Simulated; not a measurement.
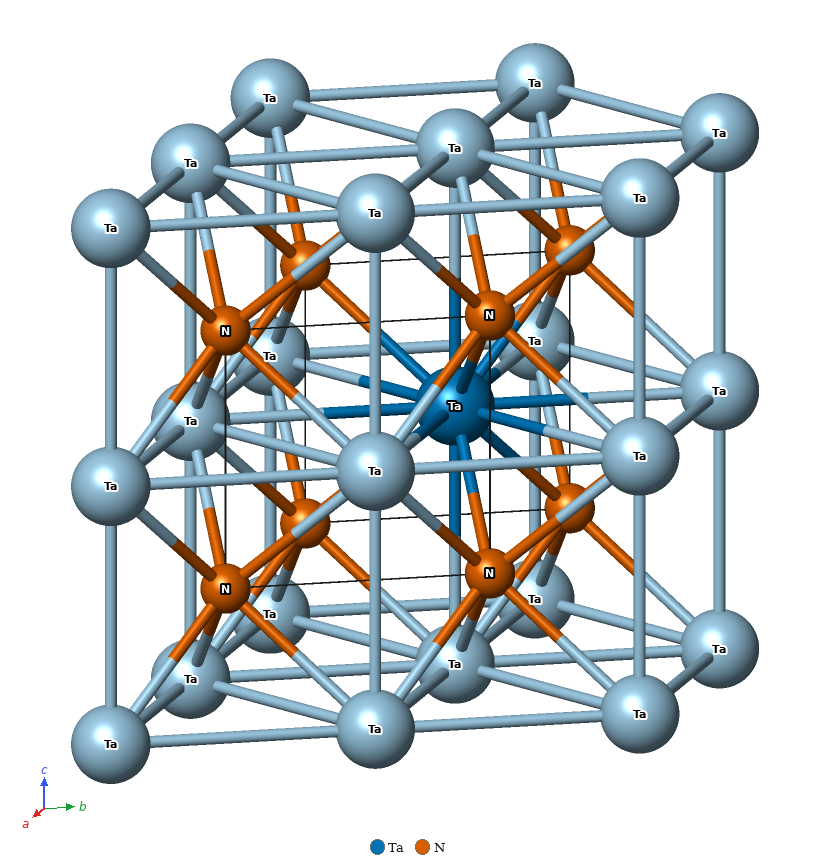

A ball-and-stick rendering, viewed slightly off an axis. The parallelepiped is the conventional unit cell. Outside the box, the atoms bonded to those within are drawn, in fainter colours.

TaN, tungsten carbide (WC) type, space group P-6m2 (No. 187), a = 2.950 Å, b = 2.950 Å, c = 2.898 Å, α = 90.00°, β = 90.00°, γ = 120.00°. The cell started as a structure as deposited in the Crystallography Open Database. Earlier steps of the study may have refined or changed the cell and positions. The program was used for an electronic-structure calculation on it.

This one geometry was computed with an electronic-structure code (DFT, plane waves, PAW) at four levels of theory: PBE, r2SCAN, PBE with spin-orbit coupling and PBEsol.

Which level gives the highest pressure at this volume, and what does that say about its equilibrium volume?

Answer. Highest: PBE (0.0 GPa) and PBE with spin-orbit coupling (-0.4 GPa), which points to the largest equilibrium volume. Lowest, with the smallest volume: PBEsol (-9.3 GPa). Levels within 0.5 GPa of each other can't be told apart.

How does the band gap change with the level of theory?

Answer. All levels give a metal.

Collect the results in a table.

Answer.
| level | cutoff (eV) | k-mesh of the run's cell | gap (eV) | pressure (GPa) |
| --- | --- | --- | --- | --- |
| PBE | 420 | 18×18×14 | metal | 0.0 |
| r2SCAN | 500 | 18×18×14 | metal | -4.9 |
| PBE with spin-orbit coupling | 420 | 18×18×14 | metal | -0.4 |
| PBEsol | 420 | 18×18×14 | metal | -9.3 |

Gaps are taken on the k-mesh, the band path or extra points of each run.

Wall-clock times with 2 atoms in the input: PBE single point, 37 s; PBEsol single point, 38 s; PBE single point with spin-orbit coupling, 47 s; r2SCAN single point, 62 s. They ran on one thread of Arm Neoverse V2. Launch command: `dft run input.yaml --threads 1 --pin off --max-ram 2560MiB --backend cpu --events-out ev --progress --plain --runs-dir out`. The times give a sense of scale, and aren't a controlled comparison. The hosts were shared with other jobs. The program was a development build.
